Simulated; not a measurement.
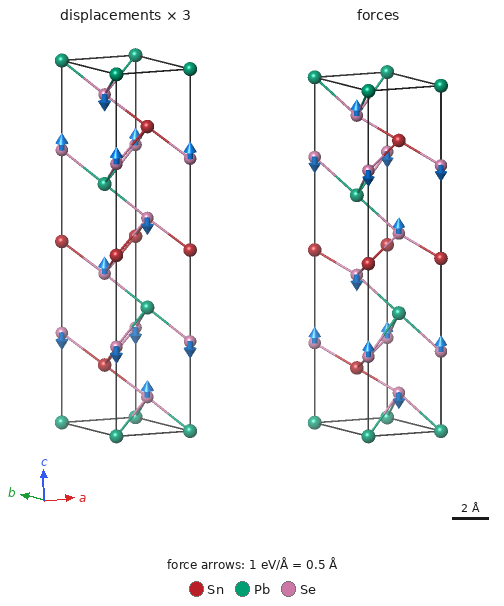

Left: a symmetric starting cell of SnPbSe2, with blue arrows for the displacements applied to it (without the part that the change of the cell carries along). Right: the displaced structure with the computed forces. Besides, the cell is strained by −4.6 % along c and −1.6 % across it (volume −7.6 %). The picture is a ball-and-stick view of the conventional cell (3 times the calculation's cell), seen from a free direction. Lengths and directions refer to the drawn axes.

Computed with DFT PBEsol, scalar-relativistic, plane waves, PAW. Set-up: plane-wave cutoff 420 eV; k-point mesh 12 × 12 × 12; occupations gaussian; smearing width 0.1 eV; no spin polarisation.

Where do the forces point?

The Se atoms are displaced by 0.34 Å relative to the cell. No relaxation follows. The starting cell wasn't computed here and needn't be at equilibrium, so the pressure needn't be due to the change alone. The pressure is 4.0 GPa (not all of it need come from the change, since the unchanged cell can be under pressure at this level too). The principal stresses (compression positive) are 3.4 GPa along c and 4.3 GPa across it. The largest forces, 1.9 eV/Å, act on 2 Se atoms of the calculation's cell. The forces point straight back along the displacements (cosine −1.00). Near-neighbour distances before and after: Se–Sn 3.020 → 2.771 Å, Pb–Se 3.082 → 3.208 Å. The space group stays R-3m (No. 166).

Cost: the PBEsol single point behind this (4 atoms in its input) needed 92 s on one thread (processor not recorded). Command: `dft run input.yaml --threads 1 --pin off --max-ram 1331MiB --backend cpu --events-out ev --progress --plain --runs-dir out`. The program was a development build.
